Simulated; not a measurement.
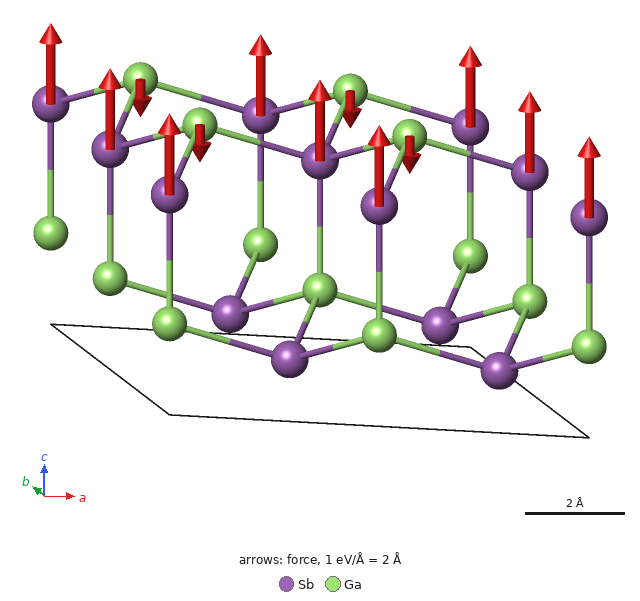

Starting geometry of a slab of composition GaSb (cut from the F-43m phase) with the computed forces as red arrows. A ball-and-stick model of the cell of the calculation, outlined in the plane, without the vacuum (origin shifted), seen slightly off an axis.

Case: clean slab, lower planes held. The slab is the (1 1 1) face of GaSb. 8 atoms are held fixed.

These are results of DFT PBE, scalar-relativistic, plane waves, PAW, not measurements.

Input file:
```yaml
crystal:
  lattice:
    - [8.7876985899, 0.0, 0.0]
    - [-4.3938492949, 7.6103702196, 0.0]
    - [0.0, 0.0, 20.484453658]
  atoms:
    - { symbol: Sb, position: [0.5, 0.0, 0.3905400717] }
    - { symbol: Sb, position: [0.5, 0.5, 0.3905400717] }
    - { symbol: Sb, position: [0.0, 0.0, 0.3905400717] }
    - { symbol: Sb, position: [0.0, 0.5, 0.3905400717] }
    - { symbol: Ga, position: [0.1666666667, 0.8333333333, 0.434324043] }
    - { symbol: Ga, position: [0.1666666667, 0.3333333333, 0.434324043] }
    - { symbol: Ga, position: [0.6666666667, 0.8333333333, 0.434324043] }
    - { symbol: Ga, position: [0.6666666667, 0.3333333333, 0.434324043] }
    - { symbol: Sb, position: [0.6666666667, 0.8333333333, 0.565675957] }
    - { symbol: Sb, position: [0.6666666667, 0.3333333333, 0.565675957] }
    - { symbol: Sb, position: [0.1666666667, 0.8333333333, 0.565675957] }
    - { symbol: Sb, position: [0.1666666667, 0.3333333333, 0.565675957] }
    - { symbol: Ga, position: [0.3333333333, 0.6666666667, 0.6094599283] }
    - { symbol: Ga, position: [0.3333333333, 0.1666666667, 0.6094599283] }
    - { symbol: Ga, position: [0.8333333333, 0.6666666667, 0.6094599283] }
    - { symbol: Ga, position: [0.8333333333, 0.1666666667, 0.6094599283] }
basis:
  ecutwfc: 420
kpoints:
  mp_grid: { grid: [3, 3, 1] }
hamiltonian:
  xc: pbe
scf:
  occupations: { method: gaussian, width: 0.1 }
output:
  forces: true
  eigenvalues: true
  write_density: true
  write_potential: true
  elf: true
  volumetric_format: npy
relax:
  adjacent_minimum: "off"
  f_tol: 0.03
  max_steps: 70
  constraints: [{ sites: [0, 1, 2, 3, 4, 5, 6, 7] }]
efield:
  axis: 3
  dipole_correction: true
  ramp_width: 0.04
```

Command:
```bash
dft run input.yaml --threads 4 --pin off --max-ram 10240MiB --backend cpu --events-out ev --progress --plain --runs-dir out
```

Is this structure relaxed? If not, where do the atoms go?

Answer. It isn't relaxed: the largest force vector, on Sb atoms, is 0.84 eV/Å. The atoms end up moving mostly along the starting forces (cosine between the two patterns 0.94). The energy falls by 0.279 eV per cell of the calculation in 2 accepted moves (3 points after the start). The largest force component left free by the constraints goes from 0.84 to 0.029 eV/Å. 1 step only repeated the SCF at the same geometry. The largest moves, 0.18 Å, are those of Sb9, Sb10, Sb11 and Sb12. Sb9 goes along the normal (+c). Largest moves by element: Sb 0.18 Å, Ga 0.02 Å. The cell stays as it was. Some distances before and after: Ga5–Sb11 2.691 → 2.875 Å, Sb10–Ga14 2.691 → 2.631 Å. Among the angles between lasting bonds that change: Ga8–Sb10–Ga14 109.5° → 105.3°, Sb9–Ga15–Sb10 109.5° → 113.3°, Ga14–Sb10–Ga15 109.5° → 113.3°.

Time and hardware: a run of the PBE relaxation behind this (16 atoms in its input) took 88 s (wall time) on 4 threads of Arm Neoverse V1, with a peak memory of 2.5 GiB. The host was shared, so the time is rough. The program was a development build.
